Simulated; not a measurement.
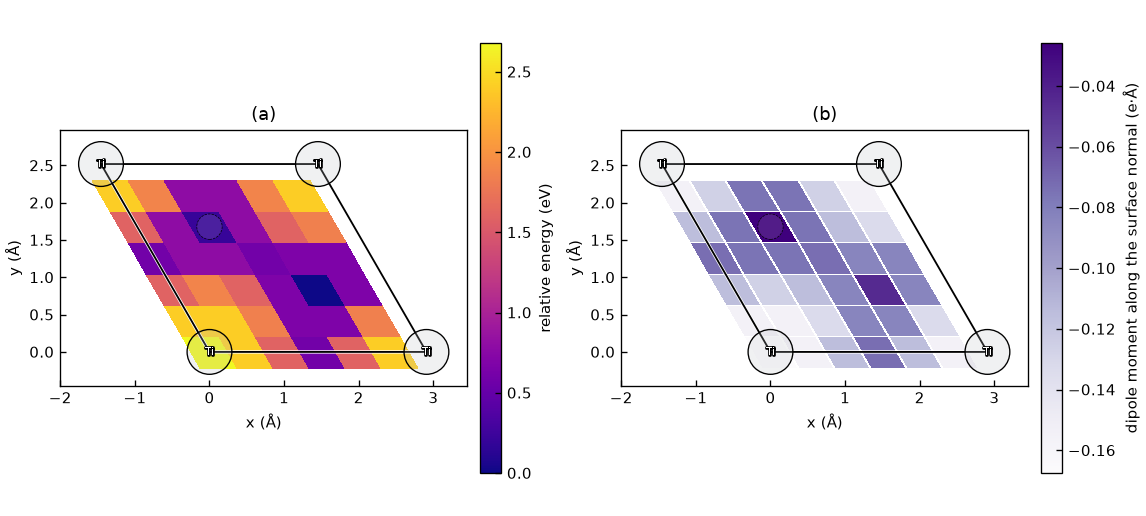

O on a Ti(111) slab cut from the Fm-3m phase, its upper half relaxed before the scan (3 atoms of substrate and one adsorbate in a 1 × 1 cell). O is moved over the surface cell; relaxed at each place: the height of the adsorbate's atoms; substrate rigid; the origin of the map has the adsorbate above Ti3. Places are given modulo a cell vector. The map is drawn in real space over the plane of the surface. The grid has 6 × 6 points; 10 points were computed and 26 follow by symmetry. All energies are given in eV relative to the lowest grid point. With one adsorbate in each 1 × 1 cell, its nearest image is 2.9 Å away, so neighbouring adsorbates interact. The runs have no spin polarisation; a magnetic state may lie lower. Theory: DFT PBE, scalar-relativistic, plane waves, PAW. Settings: cutoff 420 eV, k-mesh 9×9×1, gaussian smearing 0.1 eV, no spin polarisation.

Panel (a) is the energy; panel (b) is the computed dipole moment along the surface normal, in e·Å.

In the figure: one coloured cell a grid point, labelled circles for the atoms of the top layer and small ones for the second layer, the outline of one cell of the plane.

Q: How does the dipole moment along the surface normal vary over the map, and what is it at the lowest grid point?

A: It runs from −0.17 e·Å at the top site over a surface Ti atom, (0/6, 0/6) of the cell vectors to −0.03 e·Å at a threefold hollow over a second-layer Ti atom, (2/6, 4/6) of the cell vectors. At the lowest grid point, a threefold hollow over a third-layer Ti atom, (4/6, 2/6) of the cell vectors, it is −0.04 e·Å.

PAW datasets: the set soft_1.

A run of the calculation behind this (4 atoms in its input) took 11 min on one thread of Arm Neoverse V1. Launch command: `dft run input.yaml --threads 1 --pin off --max-ram 3072MiB --backend cpu --events-out ev --progress --plain --runs-dir out`. The host was shared, and the program was a development build.
